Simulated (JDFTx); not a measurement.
# Run report: WSi$_{2}$, single-point calculation at one volume of an equation of state

WSi$_{2}$ (3 atoms in the cell), computed with Kohn-Sham DFT of a periodic cell, PBE, PseudoDojo-SR-PBE-0.5-standard, no spin polarisation (JDFTx 1.7.0 (patched build)).

The structure derives from an entry of the Crystallography Open Database. It belongs to a series of runs on one base structure; here: volume scaled by 1.0.

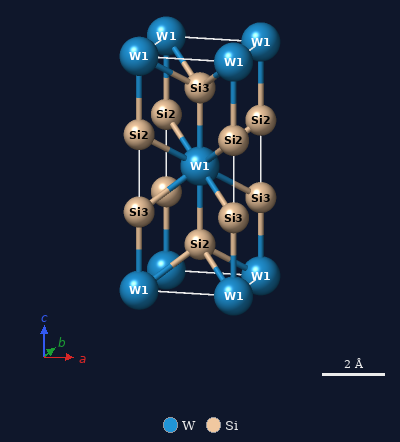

Fig. 1: The input geometry (ball-and-stick view of the cell 2 times as large as that of the calculation, set on its symmetry axes, seen slightly off an axis; atoms are numbered from 1 in the order of the input).

## Summary

```json
{"quantity": "outcome", "value": "converged"}
{"quantity": "space group (tolerance 0.01 Å)", "value": "I4/mmm (139)"}
{"quantity": "electrons treated", "value": "22"}
{"quantity": "free energy", "value": "−2094.7193 eV"}
{"quantity": "Fermi energy", "value": "16.740 eV"}
{"quantity": "gap on the k-point mesh", "value": "none (metallic)"}
{"quantity": "pressure", "value": "3.33 GPa"}
{"quantity": "largest force (length of the vector)", "value": "0.078 eV/Å"}
{"quantity": "hardware", "value": "1 thread of Intel Xeon (Granite Rapids), 16 GiB of memory available, shared host"}
{"quantity": "wall time", "value": "4.9 min"}
{"quantity": "peak memory", "value": "0.72 GiB"}
```

## Notes

Spin–orbit coupling is left out, which matters for W.

## Input file
```
lattice \
   -3.0366009097     3.0366009097     3.0366009097 \
    3.0366009097    -3.0366009097     3.0366009097 \
    7.3981832916     7.3981832916    -7.3981832916
coords-type Lattice
ion W      0.0000000000     0.0000000000     0.0000000000 1
ion Si     0.6653000000     0.6653000000     0.0000000000 1
ion Si     0.3347000000     0.3347000000     0.0000000000 1

ion-species pseudo/W.upf
ion-species pseudo/Si.upf
elec-cutoff 37 296
elec-ex-corr gga-PBE
kpoint-folding 12 12 12
elec-smearing Fermi 0.0018374661
elec-n-bands 17
electronic-SCF nIterations 100 energyDiffThreshold 1e-09
electronic-minimize nIterations 30 energyDiffThreshold 1e-7
forces-output-coords Cartesian

dump-name run.$VAR
dump End Ecomponents EigStats BandEigs Kpoints Forces Stress ElecDensity Dtot KEdensity
```

Launched with:
```bash
jdftx -c 1 -i Si2W.in -o Si2W.out
```

## Log
```
*************** JDFTx 1.7.0 (patched build) ***************

Input parsed successfully to the following command list (including defaults):
[... the input with its defaults ...]

---------- Setting up symmetries ----------

Non-trivial transmission matrix:
[   1   0   0  ]
[   0   1   0  ]
[   1   1   1  ]
with reduced lattice vectors:
[      0.000000      6.073202      3.036601  ]
[      6.073202      0.000000      3.036601  ]
[      0.000000      0.000000     -7.398183  ]

Found 16 point-group symmetries of the bravais lattice
Found 16 space-group symmetries with basis
Applied RMS atom displacement 0 bohrs to make symmetries exact.

---------- Initializing the Grid ----------
R =
[      -3.0366       3.0366       3.0366  ]
[       3.0366      -3.0366       3.0366  ]
[      7.39818      7.39818     -7.39818  ]
unit cell volume = 272.873
G =
[ -3.2612e-18    1.03458   0.424644  ]
[    1.03458 -3.2612e-18   0.424644  ]
[    1.03458    1.03458 1.42395e-17  ]
Minimum fftbox size, Smin = [  68  68  68  ]
Chosen fftbox size, S = [  70  70  70  ]

---------- Initializing tighter grid for wavefunction operations ----------
R =
[      -3.0366       3.0366       3.0366  ]
[       3.0366      -3.0366       3.0366  ]
[      7.39818      7.39818     -7.39818  ]
unit cell volume = 272.873
G =
[ -3.2612e-18    1.03458   0.424644  ]
[    1.03458 -3.2612e-18   0.424644  ]
[    1.03458    1.03458 1.42395e-17  ]
Minimum fftbox size, Smin = [  48  48  48  ]
Chosen fftbox size, S = [  48  48  48  ]

---------- Exchange Correlation functional ----------
Initalized PBE GGA exchange.
Initalized PBE GGA correlation.

---------- Setting up pseudopotentials ----------
Width of ionic core gaussian charges (only for fluid interactions / plotting) set to 0

Reading pseudopotential file 'pseudo/W.upf':
  'W' pseudopotential, 'PBE' functional
  Generated using ONCVPSP code by D. R. Hamann
  14 valence electrons, 4 orbitals, 8 projectors, 1001 radial grid points, with lMax = 3
    5S    l: 0   occupation:  2.0   eigenvalue: -2.905892
    5P    l: 1   occupation:  6.0   eigenvalue: -1.587650
    5D    l: 2   occupation:  4.0   eigenvalue: -0.164649
    6S    l: 0   occupation:  2.0   eigenvalue: -0.209951
  Core radius for overlap checks: 2.00 bohrs.

Reading pseudopotential file 'pseudo/Si.upf':
  'Si' pseudopotential, 'PBE' functional
  Generated using ONCVPSP code by D. R. Hamann
  4 valence electrons, 2 orbitals, 6 projectors, 1001 radial grid points, with lMax = 2
    3S    l: 0   occupation:  2.0   eigenvalue: -0.397365
    3P    l: 1   occupation:  2.0   eigenvalue: -0.149981
  Core radius for overlap checks: 1.86 bohrs.

Initialized 2 species with 3 total atoms.

Folded 1 k-points by 12x12x12 to 1728 k-points.

---------- Setting up k-points, bands, fillings ----------
Reduced to 163 k-points under symmetry.
Computing the number of bands and number of electrons
Calculating initial fillings.
nElectrons:  22.000000   nBands: 17   nStates: 163

----- Setting up reduced wavefunction bases (one per k-point) -----
average nbasis = 2933.259 , ideal nbasis = 2933.304

---------- Setting up ewald sum ----------
Optimum gaussian width for ewald sums = 2.202084 bohr.
Real space sum over 1573 unit cells with max indices [  5  5  6  ]
Reciprocal space sum over 3375 terms with max indices [  7  7  7  ]

---------- Allocating electronic variables ----------
Initializing wave functions:  linear combination of atomic orbitals
W pseudo-atom occupations:   s ( 2 2 )  p ( 6 )  d ( 4 )
Si pseudo-atom occupations:   s ( 2 )  p ( 2 )
	FillingsUpdate:  mu: +0.672041595  nElectrons: 22.000000
LCAOMinimize: Iter:   0  F: -76.8070436135992622  |grad|_K:  9.904e-04  alpha:  1.000e+00
	FillingsUpdate:  mu: +0.649164412  nElectrons: 22.000000
LCAOMinimize: Iter:   1  F: -76.8150818906043327  |grad|_K:  5.236e-05  alpha:  2.778e-01  linmin: -4.443e-02  cgtest:  1.179e-01
LCAOMinimize: Encountered beta<0, resetting CG.
	FillingsUpdate:  mu: +0.648813441  nElectrons: 22.000000
LCAOMinimize: Iter:   2  F: -76.8151420412972072  |grad|_K:  6.083e-06  alpha:  7.541e-01  linmin:  7.295e-02  cgtest: -1.779e-01
	FillingsUpdate:  mu: +0.648994158  nElectrons: 22.000000
LCAOMinimize: Iter:   3  F: -76.8151424429979386  |grad|_K:  2.959e-06  alpha:  3.900e-01  linmin: -6.966e-05  cgtest:  1.144e-01
	FillingsUpdate:  mu: +0.648943698  nElectrons: 22.000000
LCAOMinimize: Iter:   4  F: -76.8151425981126863  |grad|_K:  3.714e-07  alpha:  6.020e-01  linmin: -7.538e-04  cgtest: -8.898e-02
LCAOMinimize: Converged (|Delta F|<1.000000e-06 for 2 iters).

-------- Electronic minimization -----------
Will mix electronic density at each iteration.
	FillingsUpdate:  mu: +0.648943698  nElectrons: 22.000000
	FillingsUpdate:  mu: +0.627581154  nElectrons: 22.000000
SCF: Cycle:  0   F: -76.965388648806282   dF: -1.502e-01   |Residual|: 1.006e-01   |deigs|: 3.314e-02
	FillingsUpdate:  mu: +0.615937979  nElectrons: 22.000000
SCF: Cycle:  1   F: -76.978540757465709   dF: -1.315e-02   |Residual|: 3.931e-02   |deigs|: 2.106e-02
	FillingsUpdate:  mu: +0.615918715  nElectrons: 22.000000
SCF: Cycle:  2   F: -76.979406462073371   dF: -8.657e-04   |Residual|: 1.758e-02   |deigs|: 2.078e-03
	FillingsUpdate:  mu: +0.615240449  nElectrons: 22.000000
SCF: Cycle:  3   F: -76.979506039684694   dF: -9.958e-05   |Residual|: 2.800e-03   |deigs|: 1.751e-03
	FillingsUpdate:  mu: +0.615178568  nElectrons: 22.000000
SCF: Cycle:  4   F: -76.979511580094950   dF: -5.540e-06   |Residual|: 3.698e-04   |deigs|: 5.388e-04
	FillingsUpdate:  mu: +0.615192057  nElectrons: 22.000000
SCF: Cycle:  5   F: -76.979512462748858   dF: -8.827e-07   |Residual|: 1.181e-04   |deigs|: 2.298e-04
	FillingsUpdate:  mu: +0.615197355  nElectrons: 22.000000
SCF: Cycle:  6   F: -76.979512790385513   dF: -3.276e-07   |Residual|: 3.204e-05   |deigs|: 3.751e-04
	FillingsUpdate:  mu: +0.615196939  nElectrons: 22.000000
SCF: Cycle:  7   F: -76.979512890058842   dF: -9.967e-08   |Residual|: 2.127e-05   |deigs|: 1.922e-04
	FillingsUpdate:  mu: +0.615199668  nElectrons: 22.000000
SCF: Cycle:  8   F: -76.979512927374586   dF: -3.732e-08   |Residual|: 6.736e-06   |deigs|: 1.211e-04
	FillingsUpdate:  mu: +0.615199258  nElectrons: 22.000000
SCF: Cycle:  9   F: -76.979512939624470   dF: -1.225e-08   |Residual|: 2.091e-06   |deigs|: 8.492e-05
	FillingsUpdate:  mu: +0.615199167  nElectrons: 22.000000
SCF: Cycle: 10   F: -76.979512944451429   dF: -4.827e-09   |Residual|: 4.394e-06   |deigs|: 1.302e-04
	FillingsUpdate:  mu: +0.615199845  nElectrons: 22.000000
SCF: Cycle: 11   F: -76.979512945955534   dF: -1.504e-09   |Residual|: 2.189e-06   |deigs|: 6.447e-05
	FillingsUpdate:  mu: +0.615199531  nElectrons: 22.000000
SCF: Cycle: 12   F: -76.979512946595918   dF: -6.404e-10   |Residual|: 2.151e-06   |deigs|: 5.699e-05
	FillingsUpdate:  mu: +0.615199328  nElectrons: 22.000000
SCF: Cycle: 13   F: -76.979512946763379   dF: -1.675e-10   |Residual|: 5.466e-06   |deigs|: 3.823e-05
SCF: Converged (|Delta E|<1.000000e-09 for 2 iters).

Setting wave functions to eigenvectors of Hamiltonian

# Stress tensor in Cartesian coordinates [Eh/a0^3]:
[ -0.000106706            0            0  ]
[            0 -0.000106706            0  ]
[            0            0 -0.000126228  ]

# Ionic positions in lattice coordinates:
ion W   0.000000000000000   0.000000000000000   0.000000000000000 1
ion Si   0.665300000000000   0.665300000000000   0.000000000000000 1
ion Si   0.334700000000000   0.334700000000000   0.000000000000000 1

# Forces in Cartesian coordinates:
force W   0.000000000000000   0.000000000000000   0.000000000000000 1
force Si   0.000000000000000   0.000000000000000   0.001513147733841 1
force Si  -0.000000000000000  -0.000000000000000  -0.001513147733841 1

# Energy components:
   Eewald =      -62.6385811287967655
       EH =       13.7742327456045501
     Eloc =      -53.0602304260028035
      Enl =       13.6401400510257282
      Exc =      -19.8549956290728069
 Exc_core =        7.3729315684027679
       KE =       23.7870613989284720
-------------------------------------
     Etot =      -76.9794414199108701
       TS =        0.0000715268525113
-------------------------------------
        F =      -76.9795129467633785

IonicMinimize: Iter:   0  F: -76.979512946763379  |grad|_K:  7.133e-04
IonicMinimize: None of the convergence criteria satisfied after 0 iterations.

#--- Lowdin population analysis ---
# oxidation-state W +0.046
# oxidation-state Si +0.089 +0.089

Dumping 'run.eigStats' ...
	eMin: -2.100294 at state 0 ( [ +0.000000 +0.000000 +0.000000 ] spin 0 )
	HOMO: +0.613210 at state 150 ( [ +0.333333 +0.416667 -0.416667 ] spin 0 )
	mu  : +0.615199
	LUMO: +0.615748 at state 152 ( [ +0.333333 +0.500000 -0.416667 ] spin 0 )
	eMax: +0.917138 at state 130 ( [ +0.166667 -0.166667 +0.416667 ] spin 0 )
	HOMO-LUMO gap: +0.002539
	Optical gap  : +0.015279 at state 152 ( [ +0.333333 +0.500000 -0.416667 ] spin 0 )
Done!
```
